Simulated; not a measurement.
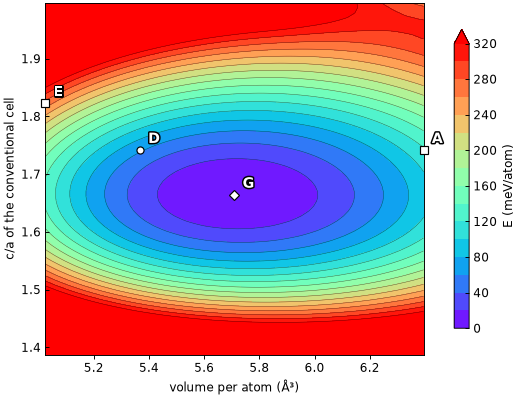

C (P6_3/mmc, No. 194; 4 atoms in the cell). The energy is mapped over volume and the cell's shape. First axis: volume per atom. Second axis: c/a of the conventional cell. Relaxed at each point: the atoms inside the fixed cell. The grid has 9 × 9 points. Points are written as (first, second). All energies are given in meV/atom relative to the lowest grid point. The band gap closes in part of the range. All numbers below come from an electronic-structure code, DFT PBE, scalar-relativistic, plane waves, PAW. Settings: cutoff 520 eV, k-mesh 12×12×6 in the order of the run's cell vectors, gaussian smearing 0.05 eV, no spin polarisation.

The picture shows filled contours, one colour for all values above the top of the scale, lettered points. Between grid points the surface is interpolated.

### What kind of point is each of D, G: minimum, saddle, maximum or slope?

D: on a slope; G: minimum. (In these two coordinates alone; a stationary point may lie a little off the grid point.)

### Rank the lettered points by energy, lowest first.

G (0 meV/atom), D (63 meV/atom), A (117 meV/atom), E (273 meV/atom).

PAW datasets: the set soft_1.

The run behind this (4 atoms in its input) needed 4.7 min (wall time) on one thread of Intel Xeon 6975P-C (Granite Rapids). Command: `dft run input.yaml --threads 1 --pin off --max-ram 2048MiB --backend cpu --events-out ev --progress --plain --runs-dir out`. The host was shared, so the time is rough. The program was a development build.
